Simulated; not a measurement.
# C: a changed input and its effect

System: C (P2₁, 4 atoms in the cell).
Method of run 1: DFT PBE, scalar-relativistic, plane waves, PAW, no spin polarisation.

The structure derives from an entry of the Crystallography Open Database. Text and figures count atoms from 1; the logs count them from 0 in places.

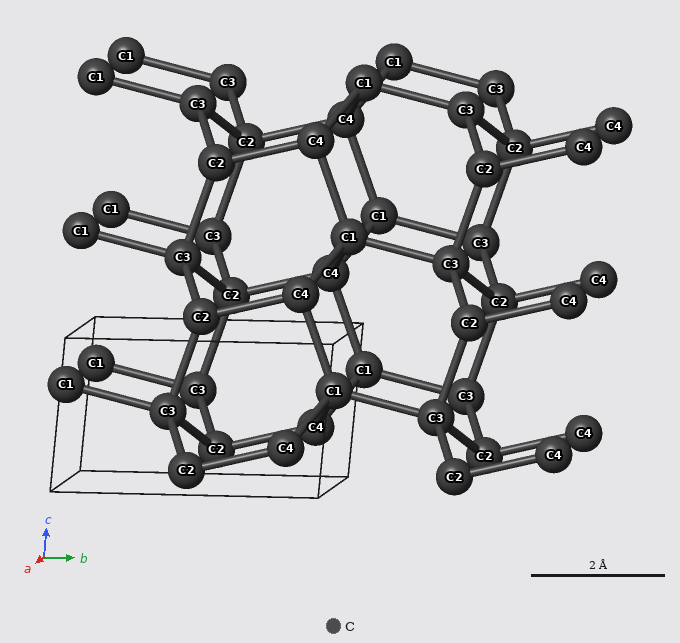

Fig. 1: The structure as given in the input (ball-and-stick view of the cell of the calculation, set on other vectors, repeated 2 × 2 × 3, seen slightly off an axis; atoms are numbered from 1 in the order of the input). An atom can appear more than once, as a periodic image. Near neighbours in the periodic cell (some may lie outside the picture): C has 4 C at 1.54 to 1.60 Å.

**The input, run 1**
```yaml
crystal:
  lattice:
    - [2.5220988435, 0.0, 0.0]
    - [-1.2610494217, 2.1842016693, 0.0]
    - [0.0, 0.0, 4.1186]
  atoms:
    - { symbol: C, position: [0.2448867544, 0.6019192772, 0.0625] }
    - { symbol: C, position: [0.7551132456, 0.3980807228, 0.5625] }
    - { symbol: C, position: [0.4217799122, 0.7314140562, 0.4375] }
    - { symbol: C, position: [0.5782200878, 0.2685859438, 0.9375] }
basis:
  ecutwfc: 420
kpoints:
  mp_grid: { grid: [12, 12, 6] }
hamiltonian:
  xc: pbe
scf:
  occupations: { method: gaussian, width: 0.05 }
output:
  forces: true
  stress: true
  eigenvalues: true
```

Launched with:
```bash
dft run input.yaml --threads 2 --pin off --max-ram 5120MiB --backend cpu --events-out ev --progress --plain --runs-dir out
```

Hardware: 2 threads of Arm Neoverse V1, 24 GiB of memory available, shared host.

**Output, shortened to warnings, some set-up lines, iterations and results (run 1)**
```
Basis set: ecut = 420 eV, 451 PW (Γ), exchange–correlation on 36×36×60 points (8 copies of the dense FFT grid, shifted against one another)
Symmetry: 2 space group operations
k-points: 296 of 864 (time reversal used)
Initial density: superposition of atomic densities (neutral atoms: chi_scale 0, normalization atom), corrected by the library's trained network
[...]
SCF iter   1: F=—  HF=-1002.116152 eV  |F-HF|=—  |Δ(HF+E_count)|=         —  Δρ=5.45e-3  dr2=2.14e-3  ethr=1.77e-3  ⟨swp⟩=5.8  Hψ=20916  notcnv=0
SCF iter   2: F=—  HF=-1002.116203 eV  |F-HF|=—  |Δ(HF+E_count)|=   5.09e-5  Δρ=2.53e-3  dr2=3.79e-4  ethr=1.34e-5  ⟨swp⟩=1.6  Hψ=6842  notcnv=0
SCF iter   3: F=—  HF=-1002.116393 eV  |F-HF|=—  |Δ(HF+E_count)|=   1.90e-4  Δρ=2.48e-4  dr2=2.88e-6  ethr=2.37e-6  ⟨swp⟩=2.0  Hψ=5870  notcnv=0
SCF iter   4: F=—  HF=-1002.116388 eV  |F-HF|=—  |Δ(HF+E_count)|=   5.14e-6  Δρ=3.58e-5  dr2=1.88e-7  ethr=1.80e-8  ⟨swp⟩=2.3  Hψ=5767  notcnv=0
SCF iter   5: F=-1002.116388 eV  HF=-1002.116388 eV  |F-HF|=3.62e-8  |Δ(HF+E_count)|=   1.58e-8  Δρ=1.86e-5  dr2=5.97e-8  ethr=1.18e-9  ⟨swp⟩=2.0  Hψ=5920  notcnv=0
SCF iter   6: F=-1002.116388 eV  HF=-1002.116388 eV  |F-HF|=3.24e-9  |Δ(HF+E_count)|=   8.41e-9  Δρ=6.23e-6  dr2=6.40e-9  ethr=3.73e-10  ⟨swp⟩=1.7  Hψ=11230  notcnv=0
SCF 1 converged in 6 iterations: F = -1002.116388 eV  dr2 = 6.40e-9
SCF converged after 6 iterations
Free energy (F): -1002.116388 eV
Harris-Foulkes:  -1002.116388 eV  (|F-HF|=3.24e-9)
Internal energy: -1002.116388 eV  (E = F + TS)
E sigma→0 (E₀):  -1002.116388 eV
Fermi energy:    15.010484 eV
--- Per-component energies (eV) ---
  E_band       = 71.326243
  E_kinetic    = 367.305919
  E_local      = -238.157622  (includes V_loc(G=0)·N_el)
  E_nonlocal   = 106.641842
  E_hartree    = 51.617278
  E_xc         = -194.487760
  E_vxc        = -241.445782  (∫ρ·V_xc dr)
  E_paw        = -396.573164  (= ΣΔE_a)
  E_vpaw       = -26.252611  (= ΣTr[D̂ρ^β])
  E_aug_tail   = 0.000036  (compensation charges beyond the density's cutoff)
  E_ewald      = -698.462917
  E_smearing   = -0.000000  (= −TS)
  E_closure    = -0.000000  (closes the sum)
  Σ components = -1002.116388   (vs F -1002.116388, Δ=0.00e0)
--- Forces (eV/Å), atoms counted from 1 ---
  atom   1  C      1.96944147     1.77263142    -0.01861221
  atom   2  C     -1.96944147    -1.77263142    -0.01861221
  atom   3  C     -1.57620612    -1.77443681     0.01862324
  atom   4  C      1.57620612     1.77443681     0.01862324
  max |Σ_I F_I| component: 2.21e-5 eV/Å
--- Stress (GPa, compression-positive) ---
       -8.004198      -7.092437       0.000000
       -7.092440      -7.651100       0.000000
        0.000000       0.000000      20.689676
  P = ⅓ Tr σ = 1.6781 GPa (16.781 kbar)
```

The input of run 2 differs as follows (lines with − go, lines with + come):
```diff
-    - { symbol: C, position: [0.2448867544, 0.6019192772, 0.0625] }
-    - { symbol: C, position: [0.7551132456, 0.3980807228, 0.5625] }
-    - { symbol: C, position: [0.4217799122, 0.7314140562, 0.4375] }
-    - { symbol: C, position: [0.5782200878, 0.2685859438, 0.9375] }
+    - { symbol: C, position: [0.3554449781, 0.682853514, 0.0625] }
+    - { symbol: C, position: [0.6445550219, 0.317146486, 0.5625] }
+    - { symbol: C, position: [0.3112216886, 0.6504798193, 0.4375] }
+    - { symbol: C, position: [0.6887783114, 0.3495201807, 0.9375] }
```

Predict how the results change.

With the same functional and potentials, run 2 lies 233.1 meV per atom lower. The gap on the mesh goes from 2.39 to 3.36 eV. The pressure goes from 1.68 to 3.01 GPa. The largest force goes from 2.650 to 0.621 eV/Å. The number of SCF iterations is the same.

**Output, shortened to warnings, some set-up lines, iterations and results (run 2)**
```
Basis set: ecut = 420 eV, 451 PW (Γ), exchange–correlation on 36×36×60 points (8 copies of the dense FFT grid, shifted against one another)
Symmetry: 2 space group operations
k-points: 296 of 864 (time reversal used)
Initial density: superposition of atomic densities (neutral atoms: chi_scale 0, normalization atom), corrected by the library's trained network
[...]
SCF iter   1: F=—  HF=-1003.049042 eV  |F-HF|=—  |Δ(HF+E_count)|=         —  Δρ=3.86e-3  dr2=1.47e-3  ethr=1.77e-3  ⟨swp⟩=5.8  Hψ=20857  notcnv=0
SCF iter   2: F=—  HF=-1003.048770 eV  |F-HF|=—  |Δ(HF+E_count)|=   2.71e-4  Δρ=1.74e-3  dr2=2.35e-4  ethr=9.19e-6  ⟨swp⟩=1.9  Hψ=7264  notcnv=0
SCF iter   3: F=—  HF=-1003.048855 eV  |F-HF|=—  |Δ(HF+E_count)|=   8.45e-5  Δρ=2.37e-4  dr2=3.06e-6  ethr=1.47e-6  ⟨swp⟩=2.4  Hψ=5919  notcnv=0
SCF iter   4: F=—  HF=-1003.048854 eV  |F-HF|=—  |Δ(HF+E_count)|=   7.51e-7  Δρ=1.83e-5  dr2=6.60e-8  ethr=1.91e-8  ⟨swp⟩=2.7  Hψ=6036  notcnv=0
SCF iter   5: F=-1003.048854 eV  HF=-1003.048854 eV  |F-HF|=2.31e-10  |Δ(HF+E_count)|=   1.29e-8  Δρ=5.10e-6  dr2=4.25e-9  ethr=4.12e-10  ⟨swp⟩=2.7  Hψ=6089  notcnv=0
SCF iter   6: F=-1003.048854 eV  HF=-1003.048854 eV  |F-HF|=1.67e-9  |Δ(HF+E_count)|=   1.35e-9  Δρ=3.58e-6  dr2=2.38e-9  ethr=2.66e-11  ⟨swp⟩=1.1  Hψ=10742  notcnv=0
SCF 1 converged in 6 iterations: F = -1003.048854 eV  dr2 = 2.38e-9
SCF converged after 6 iterations
Free energy (F): -1003.048854 eV
Harris-Foulkes:  -1003.048854 eV  (|F-HF|=1.67e-9)
Internal energy: -1003.048854 eV  (E = F + TS)
E sigma→0 (E₀):  -1003.048854 eV
Fermi energy:    15.263532 eV
--- Per-component energies (eV) ---
  E_band       = 69.597186
  E_kinetic    = 369.082357
  E_local      = -246.290818  (includes V_loc(G=0)·N_el)
  E_nonlocal   = 106.723405
  E_hartree    = 54.329759
  E_xc         = -194.901434
  E_vxc        = -241.968017  (∫ρ·V_xc dr)
  E_paw        = -396.855602  (= ΣΔE_a)
  E_vpaw       = -26.609218  (= ΣTr[D̂ρ^β])
  E_aug_tail   = 0.000034  (compensation charges beyond the density's cutoff)
  E_ewald      = -695.136554
  E_smearing   = -0.000000  (= −TS)
  E_closure    = -0.000000  (closes the sum)
  Σ components = -1003.048854   (vs F -1003.048854, Δ=0.00e0)
--- Forces (eV/Å), atoms counted from 1 ---
  atom   1  C     -0.41709633    -0.43073063     0.04892526
  atom   2  C      0.41709633     0.43073063     0.04892526
  atom   3  C      0.44435400     0.43072079    -0.04892769
  atom   4  C     -0.44435400    -0.43072079    -0.04892769
  max |Σ_I F_I| component: 4.86e-6 eV/Å
--- Stress (GPa, compression-positive) ---
       -5.230200      -0.444082       0.000000
       -0.444082      -5.228404       0.000000
        0.000000       0.000000      19.502321
  P = ⅓ Tr σ = 3.0146 GPa (30.146 kbar)
```

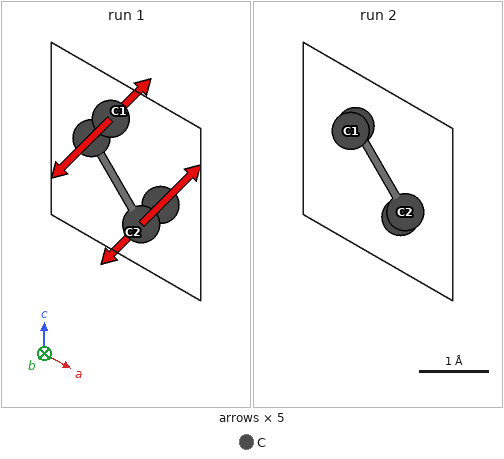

Fig. 2: The two input geometries at one scale (ball-and-stick view of the cell of the calculation, set on other vectors, along the b axis). The red arrows on the first give the shifts of the atoms relative to the cell, with their mean removed, magnified 5 times. The largest moves, 0.25 Å, are those of C atoms. (The mean shift of all atoms is removed.) The lattice vectors keep their values. Among the contacts that change: C–C 1.595 → 1.548 Å.

**The two runs side by side**

| quantity | run 1 | run 2 |
| --- | --- | --- |
| outcome | converged | converged |
| free energy per atom (eV) | −250.5291 | −250.7622 |
| gap on the mesh (eV) | 2.39 | 3.36 |
| pressure (GPa) | 1.68 | 3.01 |
| largest force (eV/Å) | 2.650 | 0.621 |
| SCF iterations | 6 | 6 |
| irreducible k-points | 296 | 296 |
| plane waves at Γ | 451 | 451 |
| wall time (shared host) | 4.2 s | 3.6 s |
